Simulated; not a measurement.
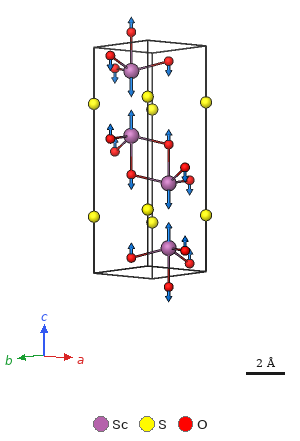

Normal modes of crystalline Sc2SO2, space group P6₃/mmc (No. 194), at the zone centre. The optical levels lie at 101 (×2), 146 (×2), 190 (×2), 194, 221, 239 (×2), 249 (×2), 281, 342, 403, 422 (×4), 448, 480 (×4), 502, 505, 606 cm⁻¹. One mode is drawn. Displacements are drawn as blue arrows; their common scale and sign are arbitrary. The picture is a ball-and-stick view of the cell of the calculation, seen from a free direction. Only the shorter bonds are drawn.

Level of theory: DFT PBEsol, scalar-relativistic, plane waves, PAW. (plane-wave cutoff 420 eV; k-point mesh 12 × 12 × 4; occupations gaussian; smearing width 0.05 eV; no spin polarisation)

Frequencies are those without the non-analytic (LO–TO) term.

> To which level does it belong?

The level at 342 cm⁻¹. This is the A₁g mode, optical level 9 of 16, counted from below, Raman-active by symmetry. The S atoms stay at rest; all motion is along c; atoms of one kind move against one another, with no net shift of any sublattice; of the bonds it mainly stretches O–Sc, all in phase; the kinetic energy is shared as Sc 89 %, O 11 %.

The PBEsol phonon run behind this took 5.4 min of wall time on 2 threads of Arm Neoverse V1, with a peak memory of 1.3 GiB. Launch command: `dft run input.yaml --threads 2 --pin off --max-ram 5120MiB --backend cpu --events-out ev --progress --plain --runs-dir out`. The host was shared, and the program was a development build.
